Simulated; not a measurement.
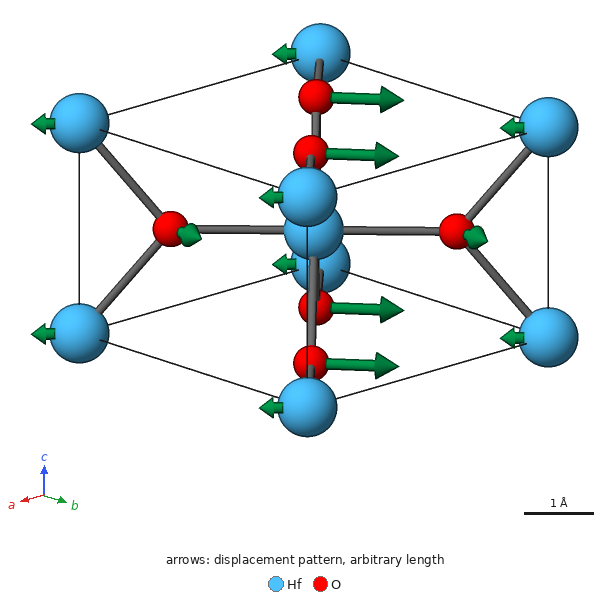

One vibrational mode of crystalline HfO2 at the zone centre. The green arrows give the relative displacements of the atoms. The picture is a ball-and-stick view of the cell of the calculation, seen from a free direction.

Method: DFT r2SCAN, scalar-relativistic, plane waves, PAW.

The input:
```yaml
crystal:
  lattice:
    - [4.8382036322, 0.0, 0.0]
    - [0.0, 4.8382036322, 0.0]
    - [0.0, 0.0, 3.2203479185]
  atoms:
    - { symbol: Hf, position: [0.0, 0.0, 0.0] }
    - { symbol: Hf, position: [0.5, 0.5, 0.5] }
    - { symbol: O, position: [0.1949191829, 0.8050808171, 0.5] }
    - { symbol: O, position: [0.3050808171, 0.3050808171, 0.0] }
    - { symbol: O, position: [0.6949191829, 0.6949191829, 0.0] }
    - { symbol: O, position: [0.8050808171, 0.1949191829, 0.5] }
basis:
  ecutwfc: 500
kpoints:
  mp_grid: { grid: [6, 6, 8] }
hamiltonian:
  xc: r2scan
scf:
  occupations: { method: gaussian, width: 0.05 }
output:
  eigenvalues: true
phonons:
  method: fd
  supercell: [1, 1, 1]
  amplitude: 0.02
  eigenvectors: true
  dielectric: false
```

Launched with:
```bash
dft run input.yaml --threads 2 --pin off --max-ram 5120MiB --backend cpu --events-out ev --progress --plain --runs-dir out
```

Frequencies are those without the non-analytic (LO–TO) term.

**What mode is this, and where does it lie in the spectrum?**

This is the E_u mode (doubly degenerate; one member of the set is drawn) at 213 cm⁻¹, optical level 3 of 11, counted from below, infrared-active by symmetry. It mainly bends the Hf–O bonds; the kinetic energy is shared as O 62 %, Hf 38 %.

Cost: a run of the r2SCAN phonon calculation behind this took 3.2 min (wall time) on 2 threads of Arm Neoverse V2, with a peak memory of 1.1 GiB. The host was shared, and the program was a development build.
